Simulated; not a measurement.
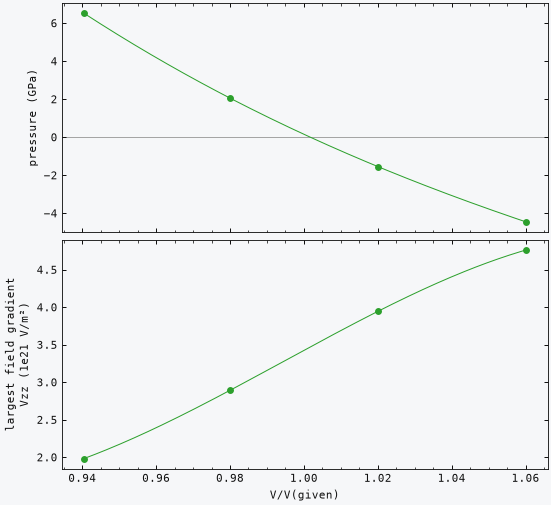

Calculation: periodic Kohn-Sham DFT of a crystal at fixed atoms, scaled to the stated factor times the given cell; pressure positive in compression. Level: PBE.

method frozen-core PAW; relativity scalar; k mesh 10×10×5; occupations Fermi–Dirac; smearing width 0.03 eV; wave cutoff 420 eV; PAW set soft_2.

Cell as given: a = 3.671 Å, b = 3.671 Å, c = 7.302 Å, α = 90.00°, β = 90.00°, γ = 120.00°; 4 atoms.

Figure. Pressure and largest field gradient Vzz against V/V(given) for TiTe, space group P6_3/mmc (No. 194).

V(given) is 21.30 Å³/atom.

The pressure falls from 6.5 GPa at V/V(given) 0.941 to −4.5 GPa at 1.060, and changes sign near 1.003. The largest field gradient Vzz rises from 1.981 1e21 V/m² at V/V(given) 0.941 to 4.759 1e21 V/m² at 1.060.

Keep in mind: field gradient without spin-orbit coupling on heavy atoms; no gap: field gradients move with the k mesh; no spin-orbit coupling on heavy atoms; the atomic fractions, and in a volume scan the shape, are frozen while scaling, which makes layered, chain and framework solids too stiff.

One of the inputs:
```
crystal:
  lattice:
    - [3.6952216693, 0.0, 0.0]
    - [-1.8476108347, 3.2001558382, 0.0]
    - [0.0, 0.0, 7.3504123762]
  atoms:
    - { symbol: Ti, position: [0.0, 0.0, 0.5] }
    - { symbol: Ti, position: [0.0, 0.0, 0.0] }
    - { symbol: Te, position: [0.6666666667, 0.3333333333, 0.25] }
    - { symbol: Te, position: [0.3333333333, 0.6666666667, 0.75] }
kpoints:
  mp_grid: { grid: [10, 10, 5] }
scf:
  occupations: { method: fermi_dirac, width: 0.03 }
hamiltonian:
  xc: pbe
  pseudopotentials: { kind: paw }
output:
  forces: true
  stress: true
  eigenvalues: true
  efg: { contact_densities: true }
```

Run as:
```bash
dft run input.yaml --threads 1 --pin off --max-ram 4096MiB --backend cpu --events-out ev --progress --plain --runs-dir out
```

Timing: 4 timed runs behind this (inputs of 4 atoms) needed 17 to 19 s of wall time each, on one thread of Intel Xeon at 2.5 GHz (Skylake/Cascade Lake). The hosts were shared with other jobs. The program was a development build.
